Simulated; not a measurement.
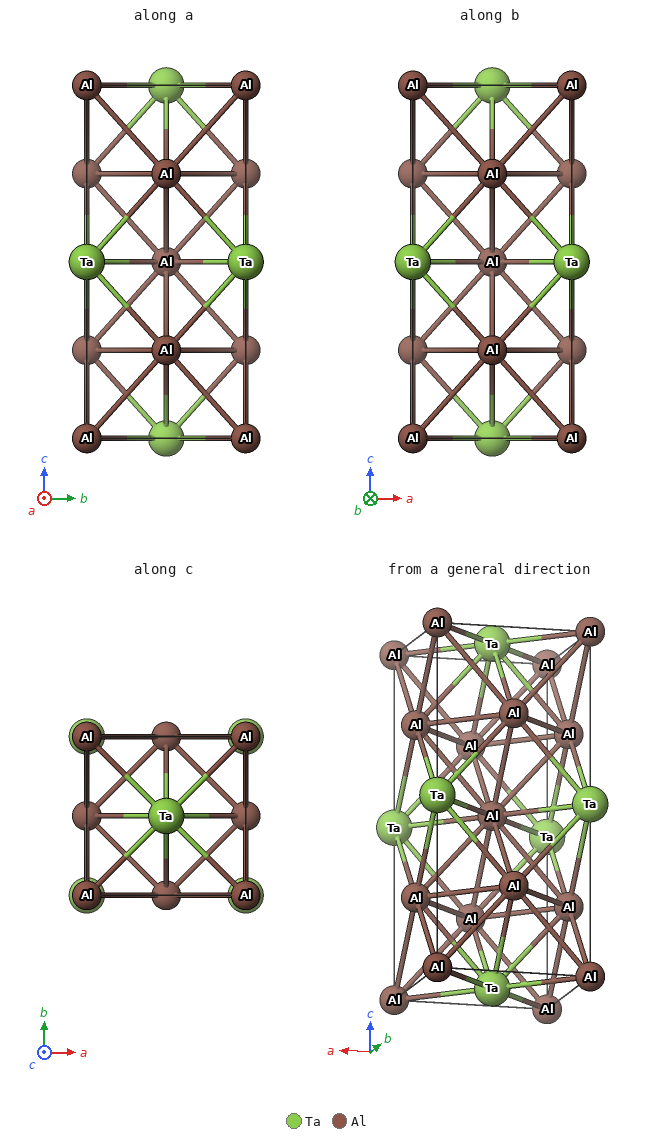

This ball-and-stick model is shown along the a axis, along the b axis, along the c axis and from a general direction. One conventional unit cell is framed, with atoms on its boundary repeated.

Lattice: a = 3.772 Å, b = 3.772 Å, c = 8.385 Å, α = 90.00°, β = 90.00°, γ = 90.00°.

### What ratio of elements does the structure have?

TaAl₃. The cell holds 2 Ta, 6 Al, counting shared atoms by their share.

### Lattice type?

Body-centred tetragonal.

### Determine the space group.

I4/mmm (No. 139), with Ta on 2b, Al on 2a and Al on 4d.

### How many neighbours does Al have, and of what kind?

Eight Al and four Ta in a cuboctahedral arrangement (about 2.7 to 2.8 Å to Al, 2.7 to 2.8 Å to Ta).

### How do the bonded atoms link up through the crystal?

The bonds build a three-dimensional framework.

Starting structure: a structure based on an entry of the Crystallography Open Database. It was relaxed at fixed volume with DFT LDA, scalar-relativistic, plane waves, PAW.

The LDA fixed-volume relaxation behind this (4 atoms in its input) took 92 s of wall time on one thread of Arm Neoverse V1, with a peak memory of 0.56 GiB. The host was shared, so the time is rough. The program was a development build.
